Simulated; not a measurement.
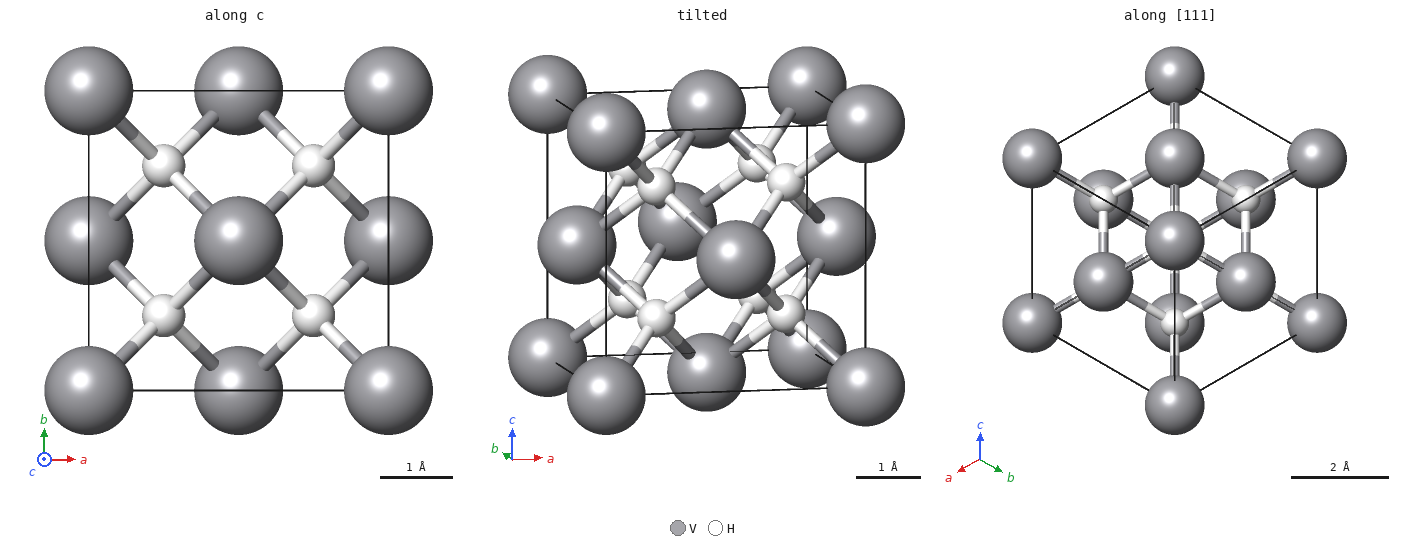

View along the c axis, slightly off an axis and along [111], drawn as a ball-and-stick model. The frame is the conventional unit cell; atoms at its boundary are shown with their periodic copies.

Bond cut-offs: H–V up to 2.27 Å (cut-off distances).

What is the formula unit?

VH2. The cell holds 4 V, 8 H, counting shared atoms by their share.

Identify the Bravais lattice.

Face-centred cubic.

Give the space group.

Fm-3m (No. 225), with V on 4a and H on 8c.

Which atoms are bonded to H?

Four V in a tetrahedral arrangement at about 1.8 Å.

Describe the bonded network.

The bonds build a three-dimensional framework.

It goes back to a structure as deposited in the Crystallography Open Database. Earlier steps of the study may have refined or changed the cell and positions. A calculation with the program used it as input.

A run of the PBEsol single point behind this (6 atoms in its input) needed 3.2 s on one thread of Intel Xeon 6975P-C (Granite Rapids), with a peak memory of 0.4 GiB. The host was shared with other jobs. The program was a development build.
